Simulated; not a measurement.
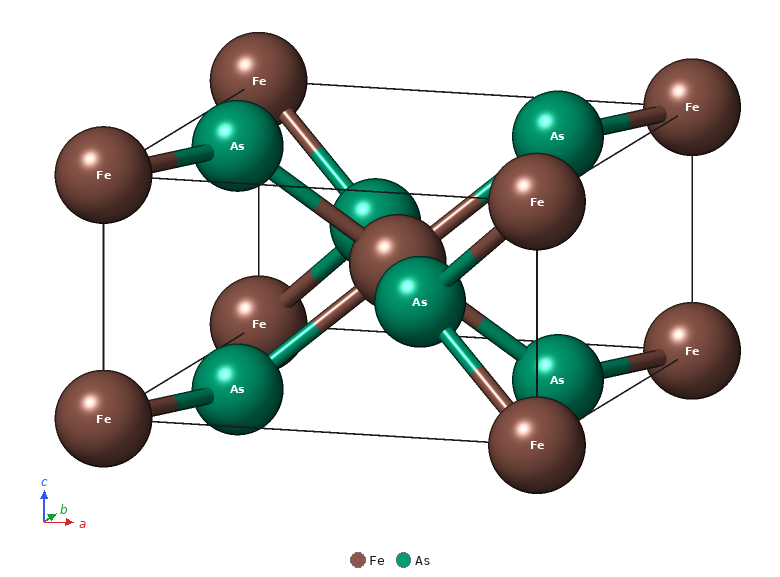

Drawn in the ball-and-stick manner and seen from a general direction. Lines trace the edges of the conventional unit cell.

> What composition does the cell have?

FeAs2. The cell holds 2 Fe, 4 As, counting shared atoms by their share.

> Name the space group.

Pnnm (No. 58), with Fe on 2a and As on 4g.

> Describe the bonded network.

The bonds build a three-dimensional framework.

The structure comes from a structure as deposited in the Crystallography Open Database. It was relaxed at fixed volume with DFT LDA, scalar-relativistic, plane waves, PAW.

At this level of theory the cell isn't at rest (stretched, at -5 GPa), so its distances can differ from those at equilibrium, the more so the softer the solid.

Cost: a run of the LDA fixed-volume relaxation behind this (6 atoms in its input) took 3 min on 2 threads of Intel Xeon at 2.5 GHz (Skylake/Cascade Lake), with a peak memory of 0.79 GiB. The host was shared, so the time is rough. The program was a development build.
